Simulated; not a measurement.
# HfS: altered inputs and their outcomes

The task, for HfS: alter the input in ways that users do by mistake, and trace each outcome to its cause.

Program: an electronic-structure code. Level of theory: DFT PBE, scalar-relativistic, plane waves, PAW for the base; runs at other levels say so in their headings and inputs. These are calculated values, not measurements.

2 further runs of the same task are left out: 2 that didn't finish.

### 1 Starting point

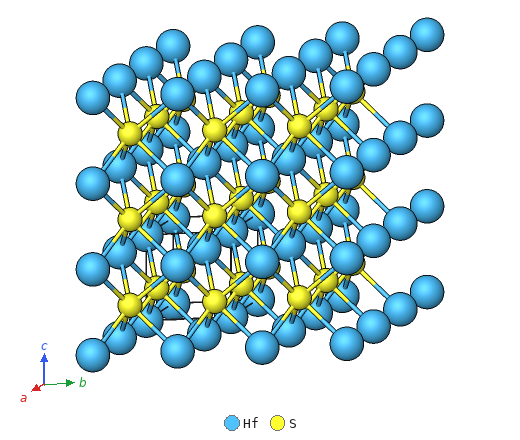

The starting structure, seen slightly off an axis (hafnium blue, sulfur yellow). 3×3×3 cells are drawn. Atoms on the faces are drawn again on the opposite ones.

Structure file:

```xyz
2
Lattice="3.3852 0.0000 0.0000 -1.6926 2.9317 0.0000 0.0000 0.0000 3.4292" Properties=species:S:1:pos:R:3 pbc="T T T"
Hf    0.0000    0.0000    0.0000
S     1.6926    0.9772    1.7146
```

The structure comes from the Materials Project (structure only); it is used as listed.

### 2 The base run, which the others are set against

Input file input.yaml:

```yaml
crystal:
  lattice:
    - [3.3851959966, 0.0, 0.0]
    - [-1.6925979983, 2.9316657298, 0.0]
    - [0.0, 0.0, 3.42923596]
  atoms:
    - { symbol: Hf, position: [0.0, 0.0, 0.0] }
    - { symbol: S, position: [0.66666667, 0.33333333, 0.5] }
basis:
  ecutwfc: 420
kpoints:
  mp_grid: { grid: [12, 12, 12] }
hamiltonian:
  xc: pbe
scf:
  occupations: { method: gaussian, width: 0.1 }
output:
  forces: true
  stress: true
  eigenvalues: true
  populations: true
  write_density: true
  write_potential: true
  elf: true
  volumetric_format: npy
```

It was run beforehand and gave: -8313.2052 eV/atom at zero smearing, pressure 2.25 GPa, largest force 0.000 eV/Å, no gap on the mesh, in 7 SCF cycles and 9.3 s.

The trials below also drop the population analysis, and some take a cap on SCF cycles, a coarser mesh or a wider smearing so that they end quickly.

### 3 Trial 1: an altered input

Input file input.yaml:

```yaml
crystal:
  lattice:
    - [1.7913678619, 0.0, 0.0]
    - [-0.8956839309, 1.5513700759, 0.0]
    - [0.0, 0.0, 1.8146727976]
  atoms:
    - { symbol: Hf, position: [0.0, 0.0, 0.0] }
    - { symbol: S, position: [0.6666666667, 0.3333333333, 0.5] }
basis:
  ecutwfc: 420
kpoints:
  mp_grid: { grid: [12, 12, 12] }
hamiltonian:
  xc: pbe
scf:
  occupations: { method: gaussian, width: 0.1 }
  max_iter: 82
output:
  forces: true
  stress: true
  eigenvalues: true
```

Command:

```console
> dft run input.yaml --threads 1 --pin off --max-ram 2560MiB --backend cpu --events-out ev --progress --plain --runs-dir out
```

The program printed:

```text
Warning: RAYON_NUM_THREADS=1 ignored (pool sized by the plan → 1); use --threads N
Engine: dft, x86_64-unknown-linux-gnu
Pseudopotentials: kind: paw
Pseudopotential: Hf, paw, valence charge 26, recommended cutoff 420 eV (normal), Hf.paw
Pseudopotential: S, paw, valence charge 6, recommended cutoff 420 eV (normal), S.paw
Functional definition: PBE
  parameter kappa = 0.804
  parameter beta = 0.06672455060314922
  exchange = pbe_x(kappa = kappa, mu = beta*pi^2/3)
  correlation = pbe_c(beta = beta)
Crystal: 2 atoms, lattice volume = 5.043 Å³
Basis set: ecut = 420 eV, 85 PW (Γ), exchange–correlation on 24×24×30 points (8 copies of the dense FFT grid, shifted against one another)
Bands: 20, of which v1, the nominal top of the filled ones, is band 16 counted from 1 (15 counted from 0)
Symmetry: 12 space group operations
Space group: P-6m2 (ITA 187), of the structure as read, at distance tolerance 1.7e-5 Å
k-points: 133 of 1728 (time reversal used)
Non-local potential: Hf, projectors of the file, l = 0: 3, l = 1: 2, l = 2: 2, l = 3: 3
Non-local potential: S, projectors of the file, l = 0: 2, l = 1: 2, l = 2: 2
PAW form: soft (Blöchl's): semilocal exchange-correlation on the pseudo side does not see the compensation charge
PAW one-centre angular grid: Hf, 590 points (default); XC on 64 Gauss nodes
PAW one-centre angular grid: S, 110 points (default); XC on 64 Gauss nodes
Initial density: superposition of atomic densities (neutral atoms: chi_scale 0, normalization atom), corrected by the library's trained network
Initial wavefunctions: pseudopotential atomic-orbital guess
Functional: x = pbe(κ = 0.804, μ = 0.2195149727645171), c = pbe(β = 0.06672455060314922)
SCF iter   1: F=—  HF=-16691.596739 eV  |F-HF|=—  |Δ(HF+E_count)|=         —  Δρ=5.70e0  dr2=6.10e2  ethr=1.77e-3  ⟨swp⟩=19.9  Hψ=32662  notcnv=0
preconditioner: auto → LDOS  [metal: Δε(μ)=0.104 eV  Ē_g=42.038 eV  σ=0.100 eV  W_gap=0.47  n_scr=2 (ndim 8)  ℏωp=93.5 eV  f_vac=0.188  D(μ)=0.39/eV (n_scr^D=2)  β→1.0]
SCF iter   2: F=—  HF=-16432.098120 eV  |F-HF|=—  |Δ(HF+E_count)|=    2.59e2  Δρ=1.62e0  dr2=7.68e1  ethr=1.77e-3  ⟨swp⟩=11.7  Hψ=20678  notcnv=0  defer=55
preconditioner: auto → none  [metal: Δε(μ)=0.036 eV  Ē_g=41.286 eV  σ=0.100 eV  W_gap=0.20  n_scr=2 (ndim 8)  ℏωp=93.5 eV  f_vac=0.000  D(μ)=0.70/eV (n_scr^D=8)  β→0.5]
SCF iter   3: F=—  HF=-16405.318734 eV  |F-HF|=—  |Δ(HF+E_count)|=    2.68e1  Δρ=3.81e-1  dr2=4.56e0  ethr=1.77e-3  ⟨swp⟩=9.6  Hψ=17382  notcnv=0  defer=46
SCF iter   4: F=—  HF=-16397.404314 eV  |F-HF|=—  |Δ(HF+E_count)|=    7.91e0  Δρ=9.76e-2  dr2=1.08e-1  ethr=1.77e-3  ⟨swp⟩=8.2  Hψ=14489  notcnv=0  defer=41
SCF iter   5: F=—  HF=-16397.329307 eV  |F-HF|=—  |Δ(HF+E_count)|=   7.50e-2  Δρ=4.38e-2  dr2=1.37e-2  ethr=3.38e-4  ⟨swp⟩=4.3  Hψ=8493  notcnv=0  defer=31
SCF iter   6: F=—  HF=-16397.339702 eV  |F-HF|=—  |Δ(HF+E_count)|=   1.04e-2  Δρ=4.44e-3  dr2=2.78e-4  ethr=4.27e-5  ⟨swp⟩=3.1  Hψ=6635  notcnv=0  defer=31
SCF iter   7: F=—  HF=-16397.339559 eV  |F-HF|=—  |Δ(HF+E_count)|=   1.42e-4  Δρ=3.40e-4  dr2=1.09e-6  ethr=8.68e-7  ⟨swp⟩=5.4  Hψ=8576  notcnv=0  defer=31
SCF iter   8: F=—  HF=-16397.339580 eV  |F-HF|=—  |Δ(HF+E_count)|=   2.09e-5  Δρ=3.54e-5  dr2=3.09e-8  ethr=3.13e-10  ⟨swp⟩=26.5  Hψ=38812  notcnv=0
SCF iter   9: F=-16397.339580 eV  HF=-16397.339580 eV  |F-HF|=1.27e-9  |Δ(HF+E_count)|=   1.78e-8  Δρ=5.17e-6  dr2=6.81e-10  ethr=9.67e-11  ⟨swp⟩=9.5  Hψ=16932  notcnv=0
SCF 1 converged in 9 iterations: F = -16397.339580 eV  dr2 = 6.81e-10
SCF converged after 9 iterations
Free energy (F): -16397.339580 eV
Harris-Foulkes:  -16397.339580 eV  (|F-HF|=1.27e-9)
Internal energy: -16397.336867 eV  (E = F + TS)
E sigma→0 (E₀):  -16397.338223 eV
Entropy (-TS):   -0.002713 eV (-1.357 meV/atom)
Fermi energy:    122.251671 eV
--- Per-component energies (eV) ---
  E_band       = 2831.868422
  E_kinetic    = 1016.608626
  E_local      = 435.755100  (includes V_loc(G=0)·N_el)
  E_nonlocal   = -1111.406759
  E_hartree    = 923.634018
  E_xc         = -499.865641
  E_vxc        = -485.334064  (∫ρ·V_xc dr)
  E_paw        = -7685.558411  (= ΣΔE_a)
  E_vpaw       = 1128.978624  (= ΣTr[D̂ρ^β])
  E_aug_tail   = -0.000001  (compensation charges beyond the density's cutoff)
  E_ewald      = -9476.503800
  E_smearing   = -0.002713  (= −TS)
  E_closure    = 0.000000  (closes the sum)
  Σ components = -16397.339580   (vs F -16397.339580, Δ=0.00e0)
--- Forces (eV/Å), atoms counted from 1 ---
  atom   1  Hf    -0.00000000     0.00000000     0.00000000
  atom   2  S     -0.00000000     0.00000000     0.00000000
  max |Σ_I F_I| component: 5.18e-16 eV/Å
--- Stress (GPa, compression-positive) ---
    13005.097528      -0.000000      -0.000000
       -0.000000   13005.097528       0.000000
       -0.000000       0.000000   15268.251364
  P = ⅓ Tr σ = 13759.4821 GPa (137594.821 kbar)
--- Band table (eV; the first three rows and the last of 133) ---
  k-point 0: bands = ["27.9803", "70.4496", "79.0472", "79.0472", "81.2949", "91.5391", "94.0942", "94.0942", "95.9990", "96.1700", "96.1700", "97.3502", "99.1750", "99.1750", "106.4300", "124.3681", "124.3681", "125.0381", "137.6214", "137.6214"]
  k-point 1: bands = ["28.2174", "67.9327", "79.2870", "79.2870", "83.5230", "91.4532", "93.8909", "93.8909", "96.1404", "96.1404", "96.6496", "97.3516", "99.3753", "99.3753", "106.8814", "122.0212", "122.0212", "125.1925", "136.4905", "136.4905"]
  k-point 2: bands = ["28.9111", "63.3128", "80.1099", "80.1099", "86.8406", "91.2748", "93.4022", "93.4022", "96.0734", "96.0734", "97.3554", "98.8680", "99.8611", "99.8611", "108.2525", "117.4017", "117.4017", "125.7521", "132.6517", "132.6517"]
  k-point 132: bands = ["43.9319", "57.9894", "58.9194", "61.0837", "78.4229", "85.3097", "94.2600", "94.8153", "95.2250", "95.2343", "95.6866", "96.6577", "97.2898", "119.8804", "120.6254", "128.9157", "133.8384", "134.4593", "136.8865", "146.5254"]
```

It took 6 s on 1 thread of Intel Xeon at 2.70GHz, shared host; peak memory 0.33 GiB.

What went wrong: The run finishes without an error. The fault is lattice vectors converted from bohr twice. Every length is 0.529 of its true value, so the cell is crushed to 15 % of its volume. It gives an energy at zero smearing 115 eV per atom above the sound run's and a pressure of 13759.5 GPa against 2.3. Remedy: the vectors in angstrom.

### 4 Trial 2

Input file input.yaml:

```yaml
crystal:
  lattice:
    - [3.3851959966, 0.0, 0.0]
    - [-1.6925979983, 2.9316657298, 0.0]
    - [0.0, 0.0, 3.42923596]
  atoms:
    - { symbol: Hf, position: [0.0, 0.0, 0.0] }
    - { symbol: S, position: [0.6666666667, 0.3333333333, 0.5] }
basis:
  ecutwfc: 420
kpoints:
  mp_grid: { grid: [12, 12, 12] }
hamiltonian:
  xc: pbe
  hubbard: { sites: [{ species: S, l: d, u_eff: 4.0 }] }
scf:
  occupations: { method: gaussian, width: 0.1 }
output:
  forces: true
  stress: true
  eigenvalues: true
```

Command:

```console
> dft run input.yaml --threads 1 --pin off --max-ram 2560MiB --backend cpu --events-out ev --progress --plain --runs-dir out
```

The program printed:

```text
Error: inconsistent input (hamiltonian.hubbard.sites[].l, hamiltonian.hubbard.sites[].shell): the file of S doesn't list 3d, and it can't be added: PBE doesn't bind the shell 3d of the free atom, whose level lies at +0.71 eV. Type an atom or ion with it (hamiltonian.pseudopotentials.projection_atoms), take another file or name another shell
```

Run time: 0.17 s. Hardware: 1 thread of Intel Xeon at 2.70GHz, shared host; peak memory 0.09 GiB.

**Diagnosis.** The input was turned down. The fault is a Hubbard U on a shell that the atom lacks. The term needs an orbital to project on. The cure is the entry removed.

### 5 Trial 3: an altered input

Input file input.yaml:

```yaml
crystal:
  lattice:
    - [3.3851959966, 0.0, 0.0]
    - [-1.6925979983, 2.9316657298, 0.0]
    - [0.0, 0.0, 3.42923596]
  atoms:
    - { symbol: Hf, position: [0.0, 0.0, 0.0] }
    - { symbol: S, position: [0.6666666667, 0.3333333333, 0.5] }
basis:
  ecutwfc: 420
kpoints:
  mp_grid: { grid: [1, 1, 1] }
hamiltonian:
  xc: pbe
scf:
  occupations: { method: gaussian, width: 0.1 }
output:
  forces: true
  stress: true
  eigenvalues: true
```

Command:

```console
> dft run input.yaml --threads 1 --pin off --max-ram 2560MiB --backend cpu --events-out ev --progress --plain --runs-dir out
```

The program printed:

```text
Warning: RAYON_NUM_THREADS=1 ignored (pool sized by the plan → 1); use --threads N
Engine: dft, x86_64-unknown-linux-gnu
Pseudopotentials: kind: paw
Pseudopotential: Hf, paw, valence charge 26, recommended cutoff 420 eV (normal), Hf.paw
Pseudopotential: S, paw, valence charge 6, recommended cutoff 420 eV (normal), S.paw
Functional definition: PBE
  parameter kappa = 0.804
  parameter beta = 0.06672455060314922
  exchange = pbe_x(kappa = kappa, mu = beta*pi^2/3)
  correlation = pbe_c(beta = beta)
Crystal: 2 atoms, lattice volume = 34.033 Å³
Basis set: ecut = 420 eV, 671 PW (Γ), exchange–correlation on 48×48×48 points (8 copies of the dense FFT grid, shifted against one another)
Bands: 20, of which v1, the nominal top of the filled ones, is band 16 counted from 1 (15 counted from 0)
Symmetry: 12 space group operations
Space group: P-6m2 (ITA 187), of the structure as read, at distance tolerance 3.2e-5 Å
k-points: 1
Non-local potential: Hf, projectors of the file, l = 0: 3, l = 1: 2, l = 2: 2, l = 3: 3
Non-local potential: S, projectors of the file, l = 0: 2, l = 1: 2, l = 2: 2
PAW form: soft (Blöchl's): semilocal exchange-correlation on the pseudo side does not see the compensation charge
PAW one-centre angular grid: Hf, 590 points (default); XC on 64 Gauss nodes
PAW one-centre angular grid: S, 110 points (default); XC on 64 Gauss nodes
Initial density: superposition of atomic densities (neutral atoms: chi_scale 0, normalization atom), corrected by the library's trained network
Initial wavefunctions: pseudopotential atomic-orbital guess
Functional: x = pbe(κ = 0.804, μ = 0.2195149727645171), c = pbe(β = 0.06672455060314922)
SCF iter   1: F=—  HF=-16621.556939 eV  |F-HF|=—  |Δ(HF+E_count)|=         —  Δρ=6.12e-2  dr2=1.49e0  ethr=1.77e-3  ⟨swp⟩=6.0  Hψ=85  notcnv=0
preconditioner: auto → none  [insulator: Δε(μ)=4.686 eV  Ē_g=16.583 eV  σ=0.100 eV  W_gap=1.00  n_scr=8 (ndim 8)  ℏωp=34.9 eV  f_vac=0.000  D(μ)=0.00/eV (n_scr^D=0)  ε∞_Penn≈5.4]
SCF iter   2: F=—  HF=-16621.137675 eV  |F-HF|=—  |Δ(HF+E_count)|=   4.19e-1  Δρ=2.59e-2  dr2=1.48e-1  ethr=1.77e-3  ⟨swp⟩=2.0  Hψ=36  notcnv=0
SCF iter   3: F=—  HF=-16621.159827 eV  |F-HF|=—  |Δ(HF+E_count)|=   2.22e-2  Δρ=1.02e-2  dr2=4.03e-2  ethr=4.61e-4  ⟨swp⟩=2.0  Hψ=36  notcnv=0
SCF iter   4: F=—  HF=-16621.156645 eV  |F-HF|=—  |Δ(HF+E_count)|=   3.18e-3  Δρ=4.72e-3  dr2=7.75e-3  ethr=1.26e-4  ⟨swp⟩=3.0  Hψ=47  notcnv=0
SCF iter   5: F=—  HF=-16621.156485 eV  |F-HF|=—  |Δ(HF+E_count)|=   1.60e-4  Δρ=1.42e-3  dr2=5.09e-4  ethr=2.42e-5  ⟨swp⟩=2.0  Hψ=23  notcnv=0
SCF iter   6: F=—  HF=-16621.156668 eV  |F-HF|=—  |Δ(HF+E_count)|=   1.82e-4  Δρ=2.24e-4  dr2=1.20e-5  ethr=1.59e-6  ⟨swp⟩=2.0  Hψ=32  notcnv=0
SCF iter   7: F=—  HF=-16621.156721 eV  |F-HF|=—  |Δ(HF+E_count)|=   5.33e-5  Δρ=3.44e-5  dr2=2.66e-7  ethr=3.76e-8  ⟨swp⟩=2.0  Hψ=35  notcnv=0
SCF iter   8: F=-16621.156721 eV  HF=-16621.156721 eV  |F-HF|=7.01e-9  |Δ(HF+E_count)|=   3.85e-9  Δρ=7.38e-6  dr2=1.52e-8  ethr=3.13e-10  ⟨swp⟩=5.0  Hψ=98  notcnv=0
SCF 1 converged in 8 iterations: F = -16621.156721 eV  dr2 = 1.52e-8
SCF converged after 8 iterations
Free energy (F): -16621.156721 eV
Harris-Foulkes:  -16621.156721 eV  (|F-HF|=7.01e-9)
Internal energy: -16621.156721 eV  (E = F + TS)
E sigma→0 (E₀):  -16621.156721 eV
Fermi energy:    18.168371 eV
--- Per-component energies (eV) ---
  E_band       = 55.401370
  E_kinetic    = 547.616187
  E_local      = -5678.614660  (includes V_loc(G=0)·N_el)
  E_nonlocal   = -1219.425946
  E_hartree    = 2671.721520
  E_xc         = -400.831504
  E_vxc        = -358.820810  (∫ρ·V_xc dr)
  E_paw        = -7526.874468  (= ΣΔE_a)
  E_vpaw       = 1421.197759  (= ΣTr[D̂ρ^β])
  E_aug_tail   = 0.000000  (compensation charges beyond the density's cutoff)
  E_ewald      = -5014.747851
  E_smearing   = -0.000000  (= −TS)
  E_closure    = 0.000000  (closes the sum)
  Σ components = -16621.156721   (vs F -16621.156721, Δ=0.00e0)
--- Forces (eV/Å), atoms counted from 1 ---
  atom   1  Hf     0.00000000     0.00000000     0.00000000
  atom   2  S      0.00000000    -0.00000000    -0.00000000
  max |Σ_I F_I| component: 4.41e-24 eV/Å
--- Stress (GPa, compression-positive) ---
       26.659187       0.000000      -0.000000
       -0.000000      26.659187       0.000000
       -0.000000       0.000000       6.659604
  P = ⅓ Tr σ = 19.9927 GPa (199.927 kbar)
--- Band table (eV) ---
  k-point 0: bands = ["-43.6942", "-12.4635", "-12.2028", "-12.2028", "2.7685", "6.2244", "6.2402", "6.2402", "6.2667", "6.3666", "6.3666", "6.4310", "14.9043", "14.9043", "15.7274", "15.8237", "20.5130", "21.4929", "21.4929", "21.8533"]
```

It took 0.66 s on 1 thread of Intel Xeon at 2.70GHz, shared host; peak memory 0.29 GiB.

**Diagnosis.** The run finishes without an error. The fault is one k-point for a metal. One point can't sample a Fermi surface. It gives an energy at zero smearing 2.63 eV per atom above the sound run's, a pressure of 20.0 GPa against 2.3 and a gap of 4.69 eV where the sound run has none. The cure is a converged mesh.

[end of part 1 of 2]
